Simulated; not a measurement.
System: SiC, space group F-43m (No. 216).

The given structure:
```cif
data_structure
_symmetry_space_group_name_H-M 'P 1'
_symmetry_Int_Tables_number 1
_cell_length_a 3.0816
_cell_length_b 3.0816
_cell_length_c 3.0816
_cell_angle_alpha 60.000
_cell_angle_beta 60.000
_cell_angle_gamma 60.000
_cell_volume 20.69
loop_
_atom_site_label
_atom_site_type_symbol
_atom_site_fract_x
_atom_site_fract_y
_atom_site_fract_z
_atom_site_occupancy
Si1 Si 0.00000 0.00000 0.00000 1
C1 C 0.75000 0.75000 0.75000 1
```

Calculation: plane-wave DFT, no spin polarisation; energies at scaled volumes of the given cell, shape and fractions fixed, counted from the fit's minimum, third-order Birch-Murnaghan fit. Level: BLYP.

```
       setting        value
        k mesh     10×10×10
   occupations  Fermi–Dirac
smearing width      0.05 eV
    potentials   built-in PAW
   wave cutoff       420 eV
density cutoff      1680 eV
```

What does the calculation give for the energy and pressure against volume? The volume takes the values 9.73, 9.93, 10.14, 10.35, 10.55, 10.76, 10.97 Å³/atom.

A third-order Birch–Murnaghan fit gives V0 = 10.73 Å³/atom, B0 = 197 GPa and B′ = 4.0. The energy is 68.73 meV/atom at volume 9.73 Å³/atom and 2.99 meV/atom at 10.97 Å³/atom; the lowest computed point is at volume 10.76 Å³/atom (0.06 meV/atom), in a single well. The pressure falls from 23.69 GPa at volume 9.73 Å³/atom to −4.06 GPa at 10.97 Å³/atom, and changes sign near 10.73 Å³/atom.

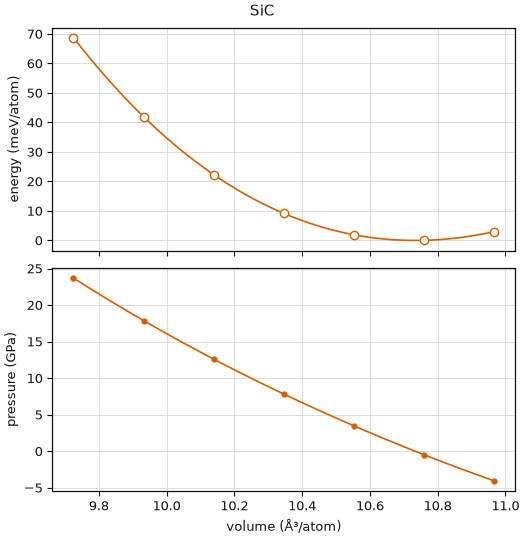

Caveats: the functional was run on potentials made for another functional.

The BLYP equation of state behind this (2 atoms in its input) needed 4.3 s of wall time on 2 threads of AMD EPYC 7B13 (Zen 3). The host was shared, so the time is rough. The program was a development build.
